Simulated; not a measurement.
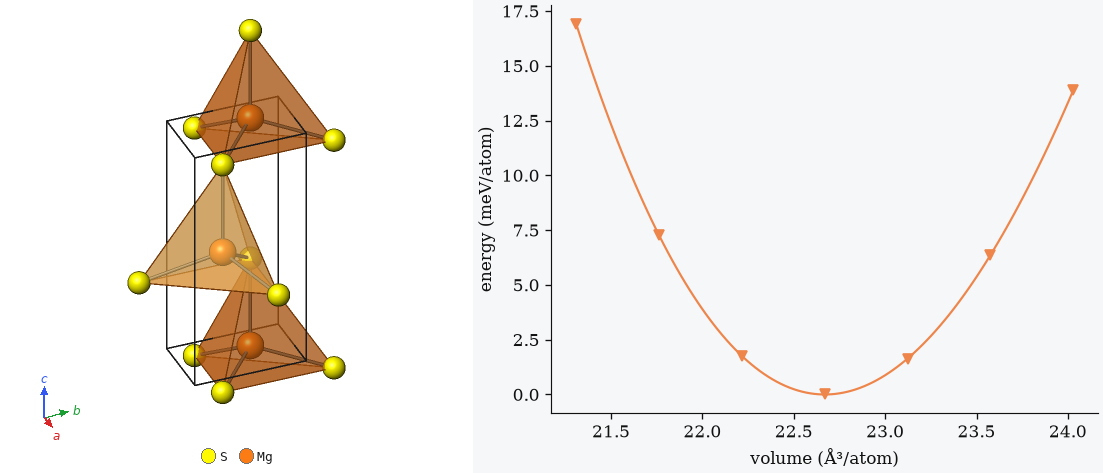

The figure shows the energy against volume for MgS, space group P6_3mc (No. 186). The conventional cell is drawn beside the plot.

The given structure:
```
CELL_PARAMETERS angstrom
4.03462 0.00000 0.00000
-2.01731 3.49409 0.00000
0.00000 0.00000 6.43229
ATOMIC_POSITIONS crystal
S 0.66667 0.33333 0.87924
S 0.33333 0.66667 0.37924
Mg 0.33333 0.66667 0.99575
Mg 0.66667 0.33333 0.49575
```

Computed with an electronic-structure code: all-electron LAPW DFT, no spin polarisation; energies at scaled volumes of the given cell, shape and fractions fixed, counted from the fit's minimum, third-order Birch-Murnaghan fit. Level: r2SCAN.

- k mesh: 8×8×4
- occupations: Fermi–Dirac
- smearing width: 0.05 eV
- potentials: all electron LAPW, scalar relativistic
- program settings: basis error eV/atom 0.002

This calculation gives: equilibrium volume 22.67 Å³/atom and bulk modulus 60.0 GPa.

Now the level changes from r2SCAN to LDA. How do these quantities change?

The equilibrium volume falls from 22.67 to 21.87 Å³/atom (−3.5 %) and the bulk modulus rises from 60.0 to 61.5 GPa (+2.5 %).

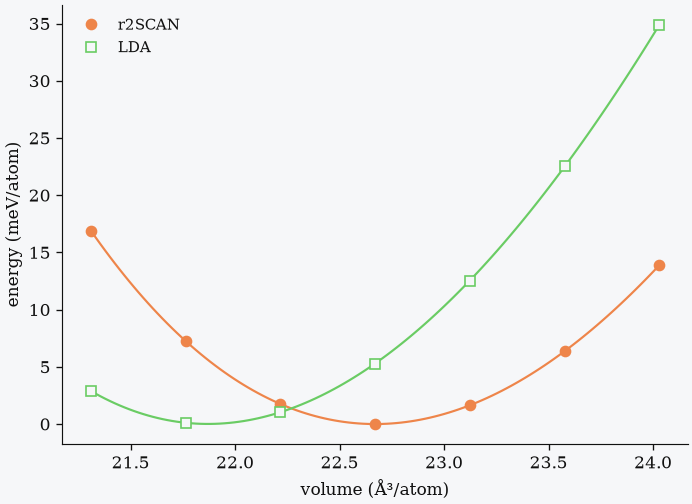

The two results together.

For both, limits of the calculation: the atomic fractions, and in a volume scan the shape, are frozen while scaling, which makes layered, chain and framework solids too stiff.

V0 and the bulk modulus come from third-order Birch–Murnaghan fits.

Wall time of the runs with 4 atoms in the input: LDA equation of state, 52 s; r2SCAN equation of state, 62 s. They ran on 2 threads of Arm Neoverse V2. This isn't a like-for-like benchmark. The hosts were shared, so the times are rough. The program was a development build.
